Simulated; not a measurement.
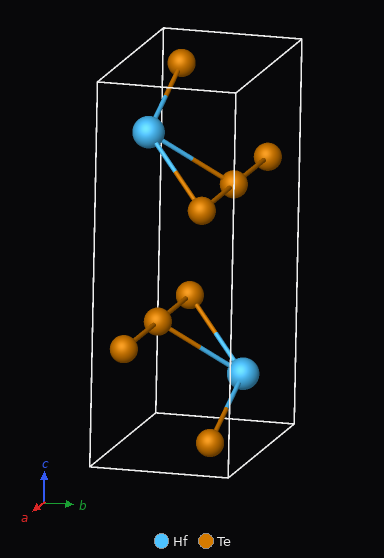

Structure drawing (ball-and-stick), viewed slightly off an axis. Atoms at the boundary of the simulation cell (the box) are drawn once for each face, edge or corner they touch.

```yaml
crystal:
  lattice:
    - [5.95355, 0.00000, -0.00811]
    - [0.00000, 3.91447, 0.00000]
    - [-0.67917, 0.00000, 10.57229]
  atoms:
    - { symbol: Hf, position: [0.26899, 0.75000, 0.16101] }
    - { symbol: Hf, position: [0.73101, 0.25000, 0.83899] }
    - { symbol: Te, position: [0.46966, 0.75000, 0.68131] }
    - { symbol: Te, position: [0.53034, 0.25000, 0.31869] }
    - { symbol: Te, position: [0.75604, 0.75000, 0.04948] }
    - { symbol: Te, position: [0.24396, 0.25000, 0.95052] }
    - { symbol: Te, position: [0.95485, 0.75000, 0.68059] }
    - { symbol: Te, position: [0.04515, 0.25000, 0.31941] }
```

Calculation details: DFT PBE, scalar-relativistic, plane waves, PAW; plane waves up to 420 eV, a 6×10×4 sampling of the Brillouin zone, Gaussian smearing of 0.1 eV, no spin polarisation.

Q: What does a Bader analysis give?

A: Hf +1.63 e; Te -0.76 to -0.44 e.

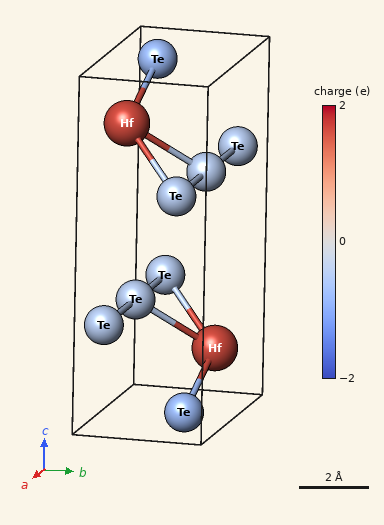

The atoms coloured by those charges.

The structure was taken from a structure listed in the Materials Project. Earlier steps of the study, as a rule a relaxation of our own, may have changed the cell and positions, so they can lie some per cent off the listed ones. It went into a calculation with the program.

Timing: a run of the PBE single point behind this (8 atoms in its input) took 7.9 min on one thread of Arm Neoverse V1, with a peak memory of 2.1 GiB. Launch command: `dft run input.yaml --threads 1 --pin off --max-ram 2560MiB --backend cpu --events-out ev --progress --plain --runs-dir out`. The host was shared with other jobs. The program was a development build.
